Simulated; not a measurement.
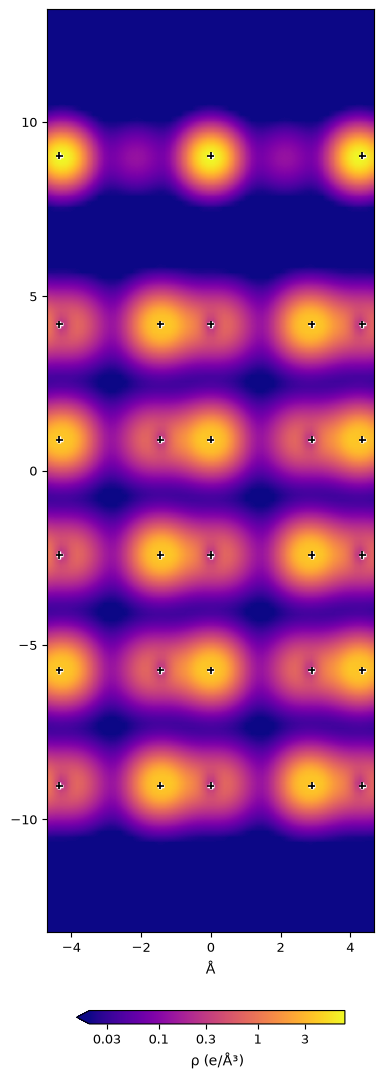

The valence electron density on a plane through atoms (crosses mark nuclei in the plane).

The calculation used DFT PBE+D3(BJ), scalar-relativistic, plane waves, PAW.

Candidates:
A. KP₁₂ (slab), a = 6.65 Å, b = 5.36 Å, c = 24.65 Å, α = 90.00°, β = 90.00°, γ = 108.06°. Relaxed with some atoms or directions held in place (force components of up to 1.0 eV/Å remain); computed without spin polarisation.
B. B₅N₅O (slab), a = 2.51 Å, b = 2.51 Å, c = 32.23 Å, α = 90.00°, β = 90.00°, γ = 120.00°. Spin-polarised.

Which candidate gave the map?

Answer. Candidate B: B₅N₅O on the (110) plane of the calculation cell, a cut from vacuum to vacuum, which holds B, N and O. B–N (1.45 Å): ρ is about 1.8 e/Å³ halfway.

Wall times: PBE+D3(BJ) single point (11 atoms), 23 s; PBE+D3(BJ) relaxation (13 atoms), 9.1 min. They ran on 2 threads of AMD EPYC 7R43 (Zen 3). Each time covers all that its run computed. The hosts were shared, and the program was a development build.
